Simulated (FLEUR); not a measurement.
System: Ru, space group P6_3/mmc (No. 194).

The given structure:
```yaml
crystal:
  lattice:
    - [2.70580, 0.00000, 0.00000]
    - [-1.35290, 2.34329, 0.00000]
    - [0.00000, 0.00000, 4.28190]
  atoms:
    - { symbol: Ru, position: [0.66667, 0.33333, 0.75000] }
    - { symbol: Ru, position: [0.33333, 0.66667, 0.25000] }
```

Calculation (FLEUR MaX-R8.1 (later development tree)): all-electron LAPW DFT, no spin polarisation; energies at scaled volumes of the given cell, shape and fractions fixed, counted from the fit's minimum, third-order Birch-Murnaghan fit. Level: SCAN.

| setting | value |
| --- | --- |
| k mesh | 11×11×6 |
| occupations | Fermi–Dirac |
| smearing width | 0.05 eV |
| potentials | all electron |
| program settings | basis FLAPW, kmax 4.36 1/bohr |

What does the calculation give for the energy against volume? The volume takes the values 12.76, 13.03, 13.57, 14.12, 14.39 Å³/atom.

A third-order Birch–Murnaghan fit gives V0 = 13.35 Å³/atom, B0 = 354 GPa and B′ = 4.8. The energy is 31.39 meV/atom at volume 12.76 Å³/atom and 77.17 meV/atom at 14.39 Å³/atom; the lowest computed point is at volume 13.57 Å³/atom (4.04 meV/atom).

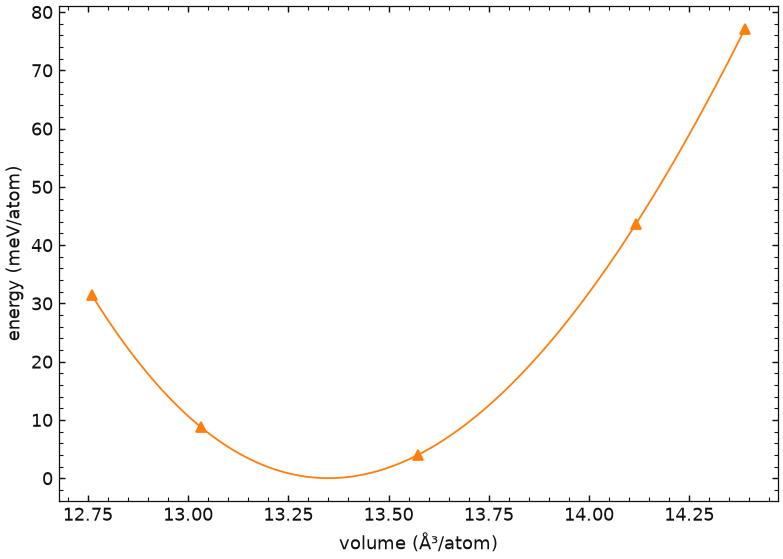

Note: the atomic fractions, and in a volume scan the shape, are frozen while scaling, which makes layered, chain and framework solids too stiff.
